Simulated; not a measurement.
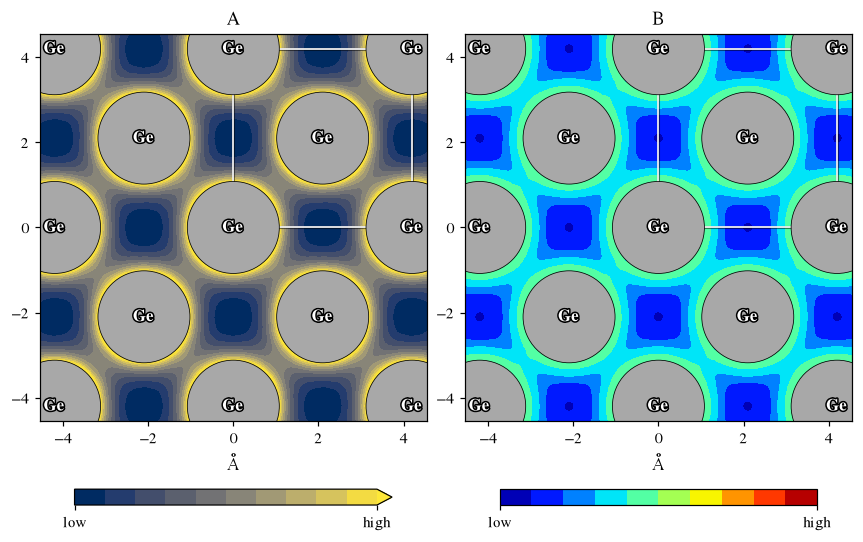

Ge: 2 fields on the (010) plane of the conventional cell, with unlabelled colour scales. Grey discs cover the atomic cores.

Space group Fm-3m; a cell that goes back to a database of computed crystals (as listed there, or changed since), not necessarily the ambient phase.

Theory: DFT PBE, plane waves, PAW.

Match the panels to the quantities (electron localisation function and valence pseudo-density).

Answer. Panel A: valence pseudo-density. Panel B: electron localisation function. From the grid: Ge–Ge (2.97 Å): the density is about 0.21 e/Å³ at the midpoint; the ELF is about 0.30 at the midpoint.

Run time: the run behind this took 0.98 s of wall time on one thread of Arm Neoverse V2. The host was shared, and the program was a development build.
